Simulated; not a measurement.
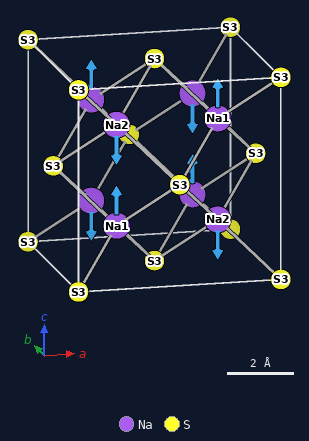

The lowest optical mode of solid Na2S relaxed at 2 GPa, space group Fm-3m (No. 225), at the zone centre. The blue arrows are the displacements of the atoms (eigenvector over the root of the mass), of arbitrary overall length and sign. Style: ball-and-stick. Shown: the conventional cell (4 times the calculation's cell), from a free direction. Lengths and directions refer to the drawn axes.

All numbers below come from DFT PBEsol, scalar-relativistic, plane waves, PAW.

The input:
```yaml
crystal:
  lattice:
    - [0.0, 3.1868102341, 3.1868102341]
    - [3.1868102341, 0.0, 3.1868102341]
    - [3.1868102341, 3.1868102341, 0.0]
  atoms:
    - { symbol: Na, position: [0.25, 0.25, 0.25] }
    - { symbol: Na, position: [0.75, 0.75, 0.75] }
    - { symbol: S, position: [0.0, 0.0, 0.0] }
basis:
  ecutwfc: 420
kpoints:
  mp_grid: { grid: [8, 8, 8] }
hamiltonian:
  xc: pbesol
scf:
  occupations: { method: fixed }
output:
  eigenvalues: true
phonons:
  method: dfpt
  dielectric: true
  rigid_motions: translations
  eigenvectors: true
```

Run as
```bash
dft run input.yaml --threads 1 --pin off --max-ram 1228MiB --backend cpu --events-out ev --progress --plain --runs-dir out
```

Frequencies are those without the non-analytic (LO–TO) term.

**Is this crystal at a minimum with respect to the drawn distortion?**

Yes: this softest mode has a real frequency, and so have all others here. That speaks for this wave vector alone: the rest of the zone isn't judged here. This is the T₂g mode (triply degenerate; one member of the set is drawn) at 204 cm⁻¹, the lowest optical level, Raman-active by symmetry. The S atoms stay at rest; atoms of one kind move against one another, with no net shift of their sublattice.

Time and hardware: the PBEsol phonon run behind this took 76 s (wall time) on one thread of Arm Neoverse V2, with a peak memory of 0.6 GiB. The host was shared, and the program was a development build.
